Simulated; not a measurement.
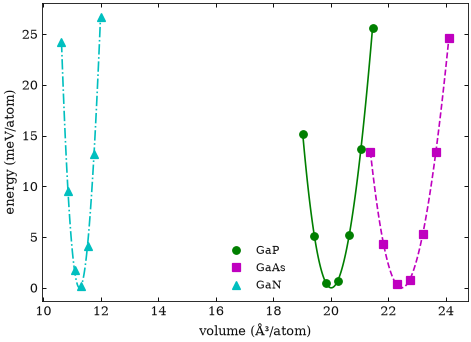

The figure shows the energy against volume, with one curve for each compound, for GaAs, GaN and GaP (all in space group P6_3mc (No. 186)).

How it was computed, with an electronic-structure code: plane-wave DFT, no spin polarisation; energies at scaled volumes of the given cell, shape and fractions fixed, counted from the fit's minimum, third-order Birch-Murnaghan fit. Level: r2SCAN with D4.

occupations Fermi–Dirac; smearing width 0.05 eV; potentials built-in PAW; wave cutoff 500 eV; density cutoff 2000 eV.

Settings that differ: GaP: k mesh 8×8×4; GaAs: k mesh 8×8×4; GaN: k mesh 10×10×5.

Order the curves by fitted equilibrium volume, smallest first.

GaN 11.258, GaP 20.015, GaAs 22.462 Å³/atom.

Order the curves by fitted bulk modulus, smallest first.

GaAs 74.7, GaP 90.2, GaN 201.4 GPa.

Note: the atomic fractions, and in a volume scan the shape, are frozen while scaling, which makes layered, chain and framework solids too stiff.

Run times: 3 timed runs behind this (r2SCAN+D4 equation of state; inputs of 4 atoms) needed 20 to 38 s of wall time each, on 2 threads of AMD EPYC 9R45 (Zen 5) or Intel Xeon 6975P-C (Granite Rapids). The hosts were shared, so the times are rough. The program was a development build.
